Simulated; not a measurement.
Cell and atoms:

```xyz
14
Lattice="7.5950 0.0000 0.0000 -3.7975 6.5775 0.0000 0.0000 0.0000 2.9023" Properties=species:S:1:pos:R:3 pbc="T T T"
Si    5.1683    1.1414    0.7256
Si    1.5957    5.0466    2.1767
Si    4.0224    3.9052    0.7256
Si   -1.3708    5.4361    2.1767
Si    2.2018    1.5309    0.7256
Si   -0.2249    2.6723    2.1767
N    -1.0297    2.1693    0.7256
N     5.2015    0.1929    2.1767
N     2.4337    4.6011    0.7256
N     4.8272    4.4081    2.1767
N    -1.4040    6.3845    0.7256
N     1.3638    1.9764    2.1767
N     0.0000    4.3850    2.1767
N     3.7975    2.1925    0.7256
```

Question: Say what kind of structure these coordinates give.

Answer: It has the composition Si3N4. The lattice is primitive hexagonal and the space group P6_3/m (No. 176). Atoms per cell: 14 (6 Si, 8 N). Si is surrounded by four N in a tetrahedral arrangement at 1.73 Å. N is coordinated by three Si in a distorted trigonal planar arrangement at 1.73 Å. The bonds build a three-dimensional framework.

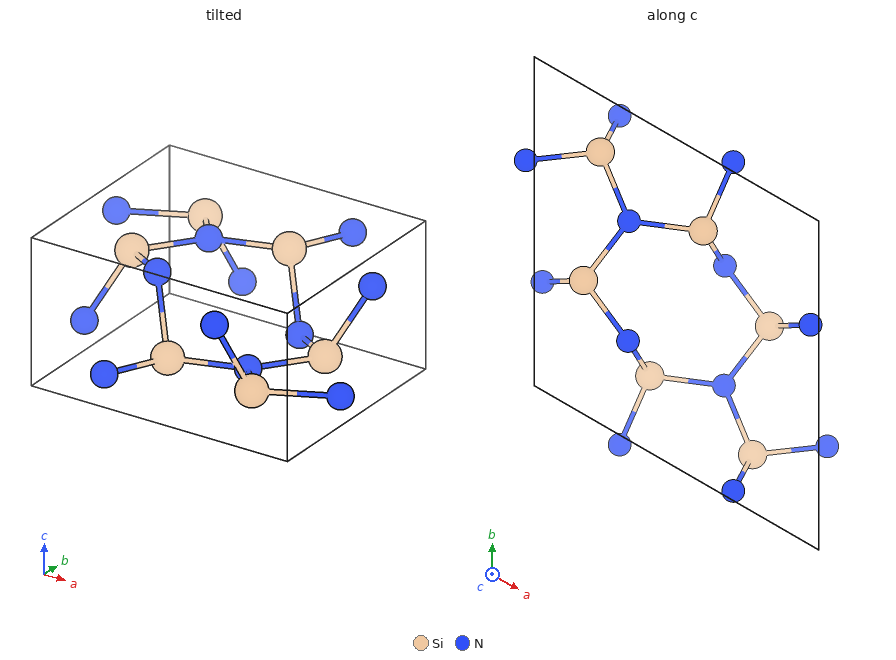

This ball-and-stick model is shown slightly off an axis and along the c axis. Thin lines show the conventional unit cell, with boundary atoms drawn in all their periodic places.

Provenance: a structure as deposited in the Crystallography Open Database. The atoms were relaxed in a fixed cell with DFT PBE+D3(BJ), scalar-relativistic, plane waves, PAW.

Cost: the PBE+D3(BJ) relaxation behind this (14 atoms in its input) needed 2.9 min on 4 threads of Intel Xeon at 2.5 GHz (Skylake/Cascade Lake), with a peak memory of 0.6 GiB. Command: `dft run input.yaml --threads 4 --pin off --max-ram 10240MiB --backend cpu --events-out ev --progress --plain --runs-dir out`. The host was shared, and the program was a development build.
